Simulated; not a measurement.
System: Al (space group Im-3m).

How it was computed, with an electronic-structure code: plane-wave DFT, no spin polarisation; energies at scaled volumes of the given cell, shape and fractions fixed, counted from the fit's minimum, third-order Birch-Murnaghan fit. All runs: no spin polarisation.

```tsv
setting	value
k mesh	12×12×12
```

Settings that differ: BPBE + D3(BJ): density cutoff 4080 eV, wave cutoff 408 eV, occupations tetrahedron, potentials SSSP-precision-PAW; PBE: density cutoff 1680 eV, wave cutoff 420 eV, occupations Fermi–Dirac, potentials built-in PAW, smearing width 0.05 eV.

Predict the energy against volume, with one curve for each functional. The cases: BPBE + D3(BJ); PBE.

The fitted equilibrium volumes, smallest first, are BPBE + D3(BJ) 15.296, PBE 16.938 Å³/atom. The fitted bulk moduli, smallest first, are PBE 69.6, BPBE + D3(BJ) 84.0 GPa.

BPBE + D3(BJ):
```tsv
volume (Å³/atom)	energy (meV/atom)
15.15	0.38
15.47	0.52
15.79	4.00
16.12	10.48
16.44	19.63
16.76	31.17
17.08	44.84
```

PBE:
```tsv
volume (Å³/atom)	energy (meV/atom)
15.15	49.30
15.47	32.01
15.79	18.85
16.12	9.42
16.44	3.36
16.76	0.41
17.08	0.27
```

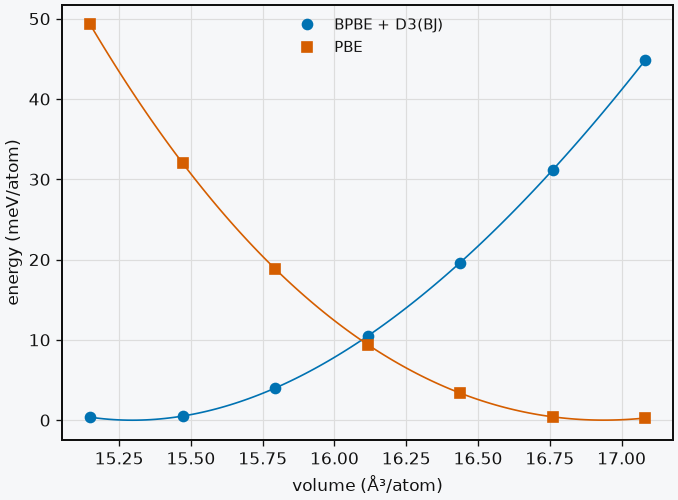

Caveats: the functional was run on potentials made for another functional (BPBE + D3(BJ)).

Wall times: PBE single point (7 runs), 0.51 to 0.78 s each; BPBE+D3(BJ) single point (7 runs), 0.64 to 0.76 s each; PBE equation of state, 4.4 s; BPBE+D3(BJ) equation of state, 4.7 s. They ran on one thread of Arm Neoverse V1 or Intel Xeon at 2.3 GHz. This isn't a like-for-like benchmark. The hosts were shared, so the times are rough. The program was a development build.
